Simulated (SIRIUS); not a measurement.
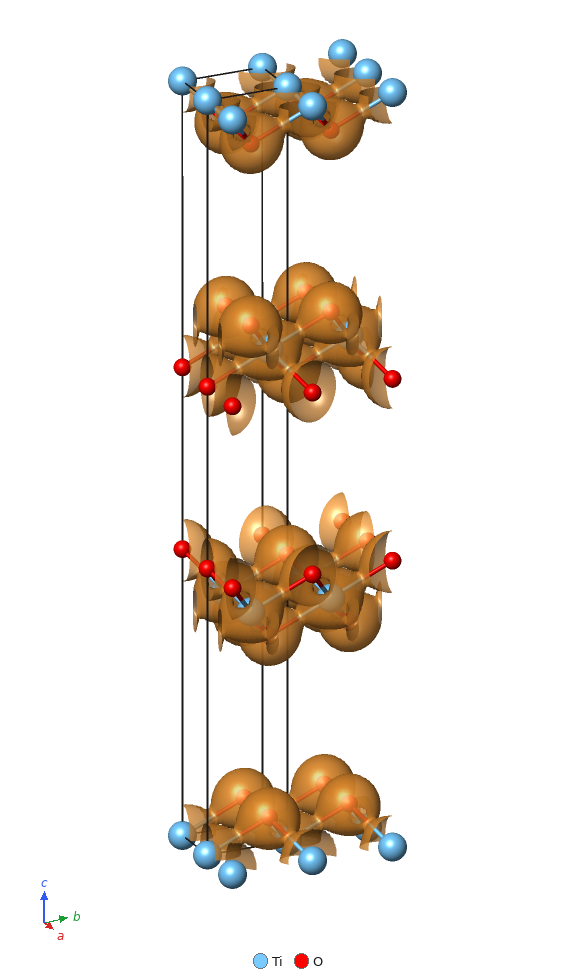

Figure. TiO2. Isosurface of the electron density at 0.6 e/Å³ (orange), seen slightly off an axis. Sticks mark near contacts.

Space group R-3m; a cell that goes back to a database of computed crystals (as listed there, or changed since), not necessarily the ambient phase; not relaxed (largest force 0.8 eV/Å).

All numbers below come from Kohn-Sham DFT of a periodic cell, LDA, all-electron FP-LAPW (SIRIUS 7.12.0).

The calculation treats all electrons.

```xyz
9
Lattice="2.9947 0.0000 0.0000 -1.4973 2.5935 0.0000 0.0000 0.0000 20.9446" Properties=species:S:1:pos:R:3 pbc="T T T"
Ti    0.0000    0.0000    0.0000
Ti    1.4973    0.8645    6.9815
Ti    0.0000    1.7290   13.9632
O     0.0000    1.7290    0.9676
O     0.0000    0.0000    7.9491
O     1.4973    0.8645   14.9308
O     0.0000    1.7290    6.0138
O     0.0000    0.0000   12.9955
O     1.4973    0.8645   19.9770
```

Q: What does this surface tell about the bonding?

A: At this value the density is joined into sheets. It bridges the sampled Ti–O (1.98 Å) contacts, where the density stays above the isovalue. On the grid the lowest density along these lines, outside the cores, is 0.69 e/Å³ (Ti–O, 1.98 Å).

Q: Metal or insulator at this level of theory?

A: It is gapped, with a Kohn–Sham gap of 2.6 eV at the computed k-points (the band edges may lie off the mesh, which would make the gap smaller).

Timing: the LDA band structure behind this (3 atoms in its input) took 15 min on one thread of Arm Neoverse V2. The host was shared, so the time is rough.
